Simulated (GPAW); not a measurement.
# LaAs (Fm-3m) in GPAW: single point with PBE

Aim: the single point of LaAs with PBE.

All numbers are computed with GPAW 26.7.0; they aren't measurements. Logs are shortened: lines on timing, memory, paths and dates and some standing lists are left out, and cuts for length are marked. The log counts tension as positive stress, the text compression.

### 1 The crystal as given

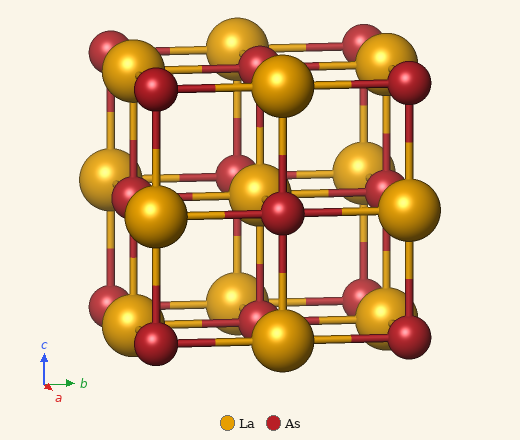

The structure, seen slightly off an axis (lanthanum amber, arsenic red).

### 2 Single point, PBE

Contents of run.py:

```python
from ase.dft.bandgap import bandgap
from ase.io import read, write
from ase.units import GPa
from gpaw import GPAW, PW

atoms = read('POSCAR')

calc = GPAW(mode=PW(800),
            xc='PBE',
            kpts={'size': (8, 8, 8), 'gamma': True},
            occupations={'name': 'methfessel-paxton', 'order': 0, 'width': 0.05},
            nbands=20,
            convergence={'density': 1e-05, 'energy': 1e-05},
            maxiter=150,
            txt='gpaw.txt')
atoms.calc = calc
energy = atoms.get_potential_energy()
forces = atoms.get_forces()
stress = atoms.get_stress()
calc.write('gs.gpw')
write('result.traj', atoms)
print(f'Energy: {energy:.6f} eV')
print('Forces (eV/A):')
print(forces.round(4))
print('Stress (GPa):', (stress / GPa).round(3))
print('Fermi level:', round(calc.get_fermi_level(), 4), 'eV')
print(f'Gap: {bandgap(calc)[0]:.4f} eV, direct: {bandgap(calc, direct=True)[0]:.4f} eV')
```

Contents of POSCAR:

```
LaAs
1.0
    0.0000000000      3.0755000000      3.0755000000
    3.0755000000      0.0000000000      3.0755000000
    3.0755000000      3.0755000000      0.0000000000
La As
1 1
Direct
    0.5000000000      0.5000000000      0.5000000000
    0.0000000000      0.0000000000      0.0000000000
```

Potentials or basis: GPAW PAW data sets (gpaw-data 1.2.1), pw.

Started as:

```bash
> OMP_NUM_THREADS=1 python run.py
```

gpaw.txt:

```text
__  _  _
 | _ |_)|_||  |
 |__||  | ||/\| - 26.7.0

Input parameters:
  mode=PW(ecut=800.0),
  convergence={'density': 1e-05, 'energy': 1e-05},
  kpts=MonkhorstPack(size=(8, 8, 8), gamma=True),
  maxiter=150,
  nbands=20,
  occupations=Occupations(name='methfessel-paxton', order=0, width=0.05),
  xc=XC(name='PBE')

Diagonalizing LCAO Hamiltonian
Converting LCAO to pw mode

                La

       As

Atoms  # Å, Bohr magnetons
|   | symbol |        x |        y |        z |    initial magnetic moments |
|---|--------|----------|----------|----------|-----------------------------|
| 0 |     La | 3.075500 | 3.075500 | 3.075500 | ( 0.0000,  0.0000,  0.0000) |
| 1 |     As | 0.000000 | 0.000000 | 0.000000 | ( 0.0000,  0.0000,  0.0000) |

Unit cell  # Å
| periodic |        x |        y |        z |  lengths |    angles |
|----------|----------|----------|----------|----------|-----------|
|      yes | 0.000000 | 3.075500 | 3.075500 | 4.349414 | 60.000000 |
|      yes | 3.075500 | 0.000000 | 3.075500 | 4.349414 | 60.000000 |
|      yes | 3.075500 | 3.075500 | 0.000000 | 4.349414 | 60.000000 |

Number of symmetries: 48
Symmetry operations  # r_c * U_cc + t_c -> r_c
|    | kind |            matrix            |
|----|------|------------------------------|
|  0 |  σ   |  1, 0, 0,  1, 0,-1,  1,-1, 0 |
|  1 |  C2  |  1, 0, 0,  1,-1, 0,  1, 0,-1 |
|  2 |  E   |  1, 0, 0,  0, 1, 0,  0, 0, 1 |
|  3 |  σ   |  1, 0, 0,  0, 0, 1,  0, 1, 0 |
|  4 |  C4  |  1, 0,-1,  1, 0, 0,  1,-1, 0 |
|  5 |  S6  |  1, 0,-1,  1,-1, 0,  1, 0, 0 |
|  6 |  σ   |  1, 0,-1,  0, 1,-1,  0, 0,-1 |
|  7 |  C3  |  1, 0,-1,  0, 0,-1,  0, 1,-1 |
|  8 |  S6  |  1,-1, 0,  1, 0, 0,  1, 0,-1 |
|  9 |  C4  |  1,-1, 0,  1, 0,-1,  1, 0, 0 |
| 10 |  C3  |  1,-1, 0,  0,-1, 1,  0,-1, 0 |
| 11 |  σ   |  1,-1, 0,  0,-1, 0,  0,-1, 1 |
| 12 |  σ   |  0, 1, 0,  1, 0, 0,  0, 0, 1 |
| 13 |  C4  |  0, 1, 0,  0, 1,-1, -1, 1, 0 |
| 14 |  C3  |  0, 1, 0,  0, 0, 1,  1, 0, 0 |
| 15 |  S6  |  0, 1, 0, -1, 1, 0,  0, 1,-1 |
| 16 |  C2  |  0, 1,-1,  1, 0,-1,  0, 0,-1 |
| 17 |  σ   |  0, 1,-1,  0, 1, 0, -1, 1, 0 |
| 18 |  S4  |  0, 1,-1,  0, 0,-1,  1, 0,-1 |
| 19 |  C4  |  0, 1,-1, -1, 1, 0,  0, 1, 0 |
| 20 |  C3  |  0, 0, 1,  1, 0, 0,  0, 1, 0 |
| 21 |  σ   |  0, 0, 1,  0, 1, 0,  1, 0, 0 |
| 22 |  S6  |  0, 0, 1,  0,-1, 1, -1, 0, 1 |
| 23 |  C4  |  0, 0, 1, -1, 0, 1,  0,-1, 1 |
| 24 |  S4  |  0, 0,-1,  1, 0,-1,  0, 1,-1 |
| 25 |  C3  |  0, 0,-1,  0, 1,-1,  1, 0,-1 |
| 26 |  C2  |  0, 0,-1,  0,-1, 0, -1, 0, 0 |
| 27 |  S6  |  0, 0,-1, -1, 0, 0,  0,-1, 0 |
| 28 |  S4  |  0,-1, 1,  1,-1, 0,  0,-1, 0 |
| 29 |  C4  |  0,-1, 1,  0, 0, 1, -1, 0, 1 |
| 30 |  C2  |  0,-1, 1,  0,-1, 0,  1,-1, 0 |
| 31 |  σ   |  0,-1, 1, -1, 0, 1,  0, 0, 1 |
| 32 |  C3  |  0,-1, 0,  1,-1, 0,  0,-1, 1 |
| 33 |  S6  |  0,-1, 0,  0, 0,-1, -1, 0, 0 |
| 34 |  S4  |  0,-1, 0,  0,-1, 1,  1,-1, 0 |
| 35 |  C2  |  0,-1, 0, -1, 0, 0,  0, 0,-1 |
| 36 |  C2  | -1, 1, 0,  0, 1, 0,  0, 1,-1 |
| 37 |  S6  | -1, 1, 0,  0, 1,-1,  0, 1, 0 |
| 38 |  S4  | -1, 1, 0, -1, 0, 1, -1, 0, 0 |
| 39 |  C3  | -1, 1, 0, -1, 0, 0, -1, 0, 1 |
| 40 |  S6  | -1, 0, 1,  0, 0, 1,  0,-1, 1 |
| 41 |  C2  | -1, 0, 1,  0,-1, 1,  0, 0, 1 |
| 42 |  C3  | -1, 0, 1, -1, 1, 0, -1, 0, 0 |
| 43 |  S4  | -1, 0, 1, -1, 0, 0, -1, 1, 0 |
| 44 |  C2  | -1, 0, 0,  0, 0,-1,  0,-1, 0 |
| 45 |  i   | -1, 0, 0,  0,-1, 0,  0, 0,-1 |
| 46 |  σ   | -1, 0, 0, -1, 1, 0, -1, 0, 1 |
| 47 |  C2  | -1, 0, 0, -1, 0, 1, -1, 1, 0 |

BZ-sampling:
  Number of BZ points: 512
  Number of IBZ points: 29

  Monkhorst-Pack size: [8, 8, 8]
  Monkhorst-Pack shift: [0.0625, 0.0625, 0.0625]

K-points  # in reciprocal-cell coordinates
|     |                                coordinates |     weight |
|-----|--------------------------------------------|------------|
|   0 | (  0.00000000,   0.00000000,   0.00000000) | 0.00195312 |
|   1 | (  0.12500000,   0.12500000,   0.00000000) | 0.01171875 |
|   2 | (  0.12500000,   0.12500000,   0.12500000) | 0.01562500 |
|   3 | (  0.25000000,   0.12500000,   0.12500000) | 0.02343750 |
|   4 | (  0.25000000,   0.25000000,   0.00000000) | 0.01171875 |
|   5 | (  0.25000000,   0.25000000,   0.12500000) | 0.04687500 |
|   6 | (  0.25000000,   0.25000000,   0.25000000) | 0.01562500 |
|   7 | (  0.37500000,   0.25000000,  -0.37500000) | 0.04687500 |
|   8 | (  0.37500000,   0.25000000,   0.12500000) | 0.04687500 |
|   9 | (  0.37500000,   0.25000000,   0.25000000) | 0.04687500 |
| ... |                                            |            |
|  28 | (  0.50000000,   0.50000000,   0.50000000) | 0.00781250 |

Plane wave coefficients: 3004
Cutoff: 800.0 eV

Spin-components: 1 (collinear spins)
Bands:           20
Projectors:      13
Spin-degeneracy: 2
Datatype:        complex128

Parallelization:
  kpt:    1
  domain: 1
  band:   1

Density:
  Valence electrons: 16.0
  Components: 1
  Grid points: [30 30 30]
  Charge: 0.0  # |e|

Potential:
  Grid points: [30 30 30]

species:
  La:
    name:    Lanthanum
    Z:       57.0
    valence: 11
    core:    46
    charge:  0.0  # [|e|]
    compensation charges:
      type: gauss
      rc: 0.35  # [Å]
      lmax: 2
    cutoffs:
      filter: 1.17  # [Å]
      core: 2.19  # [Å]
    projectors
    | kind |    occ | energy [eV] | rcut [Å] |
    |------|--------|-------------|----------|
    |   5s |  2.000 |     -38.923 |    1.164 |
    |   6s |  2.000 |      -3.679 |    1.164 |
    |   5p |  6.000 |     -22.400 |    1.164 |
    |   6p |  0.000 |      -1.352 |    1.164 |
    |   5d |  1.000 |      -3.090 |    1.164 |
    |   4f |  0.000 |      -4.340 |    1.164 |
    |    d |        |      24.122 |    1.164 |
    |    f |        |      22.872 |    1.164 |

    Using partial waves for La as LCAO basis

  As:
    name:    Arsenic
    Z:       33.0
    valence: 5
    core:    28
    charge:  0.0  # [|e|]
    compensation charges:
      type: gauss
      rc: 0.33  # [Å]
      lmax: 2
    cutoffs:
      filter: 1.87  # [Å]
      core: 2.96  # [Å]
    projectors
    | kind |    occ | energy [eV] | rcut [Å] |
    |------|--------|-------------|----------|
    |   4s |  2.000 |     -14.487 |    1.058 |
    |   4p |  3.000 |      -5.196 |    1.058 |
    |    s |        |      12.725 |    1.058 |
    |    p |        |      22.016 |    1.058 |
    |    d |        |       0.000 |    1.058 |

    Using partial waves for As as LCAO basis

Reference energy: -292616.096321  # eV

eigensolver:
  PPCG
  Converge bands: occupied
  niter=2

density mixing:
  MSR1-Mixer
  Pratt-step length: 0.05
  Maximum mixing coefficient: 0.75
  Old densities: 10
  SVD Regularization: 0.005
  Good broyden scale: 1.0
  Trust region scale: 1.0
  Backstep threshold: 4.0
  History deletion threshold: 6.0
  Fourier metric: weight=20.0, sigma=0.015

occupation numbers:
  Methfessel-Paxton:
    width: 0.0500  # eV
    order: 0

poisson solver:
  ecut: 6400.0  # eV

xc functional:
  name: PBE with 2 nearest neighbor stencil

convergence criteria:
- Maximum integral of absolute [dens]ity change: 1e-05 electrons / valence electron
- Maximum [total energy] change in last 3 cyles: 1e-05 eV / valence electron
- Maximum integral of absolute [eigenst]ate change: 4e-08 eV^2 / valence electron
maximum number of iterations: 150

SCF iterations
|iter     | |      energy | eigst |  dens |
|---------|-|-------------|-------|-------|
|iter:   1| |  -12.745849 | -0.71 |       |
|iter:   2| |  -12.681124 | -2.57 | -1.06 |
|iter:   3| |  -12.515296 | -1.53 | -1.10 |
|iter:   4| |  -12.521441 | -3.20 | -1.69 |
|iter:   5| |  -12.522745 | -2.89 | -2.01 |
|iter:   6| |  -12.522774 | -4.91 | -3.21 |
|iter:   7| |  -12.522778c| -6.44 | -3.64 |
|iter:   8| |  -12.522779c| -7.82c| -4.33 |
|iter:   9| |  -12.522779c| -8.27c| -5.14c|

Converged in 9 steps
Energy contributions relative to reference atoms: (reference = -292616.096321)

Energy contributions:
  Kinetic:          24.459729
  Coulomb:         -22.254676
  Zero:             -0.478416
  External:          0.000000
  Xc:              -14.249359
  Entropy:          -0.000113
  Spinorbit:         0.000000
  ----------------------------
  Free energy:     -12.522835
  Extrapolated:    -12.522779

dipole moment: (-20.361521, -20.361521, -20.361521)  # |e|*Ang

Fermi level: 7.720
Eigenvalues  # (at kpt = [0.000, 0.000, 0.000])
| band index |      eig [eV] | occ [0-2] |
|------------|---------------|-----------|
|          0 |       -24.311 |     2.000 |
|          1 |        -7.864 |     2.000 |
|          2 |        -7.864 |     2.000 |
|          3 |        -7.864 |     2.000 |
|          4 |        -2.108 |     2.000 |
|          5 |         7.870 |     0.000 |
|          6 |         7.870 |     0.000 |
|          7 |         7.870 |     0.000 |
|          8 |         9.404 |     0.000 |
|          9 |         9.404 |     0.000 |
|         10 |         9.404 |     0.000 |
|         11 |        10.176 |     0.000 |
|         12 |        10.280 |     0.000 |
|        ... |               |           |
|         19 |        11.430 |     0.000 |

No gap
No difference between direct/indirect transitions

Forces  # eV/Ang
|       x |        y |        z |
|---------|----------|----------|
| 0.00000 |  0.00000 |  0.00000 |  # La   0
| 0.00000 | -0.00000 | -0.00000 |  # As   1

Stress tensor  # eV/Ang^3
|         x |         y |         z |
|-----------|-----------|-----------|
| -0.009762 |  0.000000 | -0.000000 |
|  0.000000 | -0.009762 |  0.000000 |
| -0.000000 |  0.000000 | -0.009762 |

# Writing to gs.gpw (mode='')
```

It took 44 s on 1 thread of AMD EPYC 7R43 (Zen 3), shared host; peak memory 0.22 GiB.

What came out:

```
Free energy            : -12.5228 eV
Pressure               : 1.6 GPa
Band gap on the k mesh : none (metal or under the smearing width)
```

Levels at points of the mesh, in eV from the Fermi level:
```
           k point  band 4  band 5  band 6  band 7  band 8  band 9  band 10  band 11  band 12  band 13
(0.00, 0.00, 0.00)  -15.58   -9.83    0.15    0.15    0.15    1.68     1.68     1.68     2.46     2.56
(0.50, 0.50, 0.00)  -15.75   -9.46   -1.09   -0.15   -0.15   -0.11     2.70     2.74     2.80     2.80
(0.50, 0.50, 0.50)  -15.62   -8.50   -3.14   -1.68   -1.68    2.33     2.60     2.60     2.85     2.85
```

Caveat: one-centre terms of the f shell are cut off. Spin-orbit coupling is left out, which matters for the levels of La.
